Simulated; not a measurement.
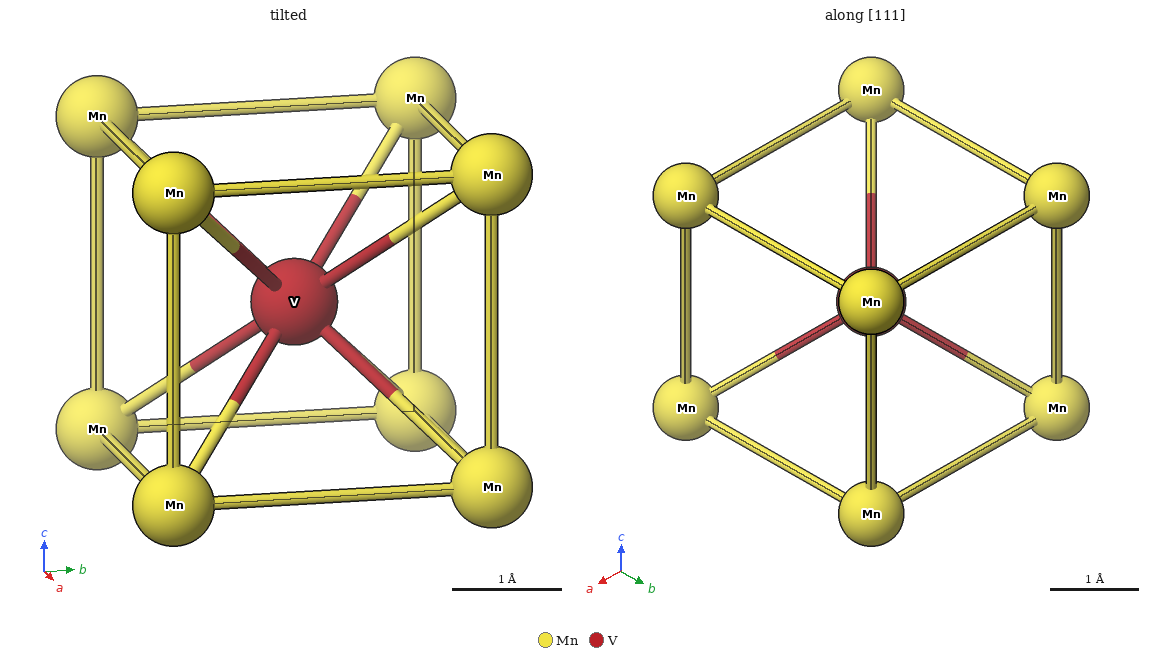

Ball-and-stick model, viewed slightly off an axis and along [111]. One unit cell is framed, with atoms on its boundary repeated. Cell: a = 3.008 Å, b = 3.008 Å, c = 2.960 Å, α = 90.00°, β = 90.00°, γ = 90.00°.

The material is MnV. Strictly the space group is P4/mmm (No. 123, within 0.01 Å). It is a distorted form of a primitive cubic structure, space group Pm-3m (No. 221) within 0.25 Å: caesium chloride (CsCl, B2) type. With Z = 1, the cell contains 1 Mn, 1 V.

It goes back to a structure based on an entry of the Crystallography Open Database. Later steps of the study changed the cell or its atoms. It was set up as input for a calculation with the program.

Run time: the r2SCAN cell relaxation behind this was stopped at its time limit after 11 min of wall time on one thread of Intel Xeon at 2.5 GHz (Skylake/Cascade Lake). Shared host; development build.
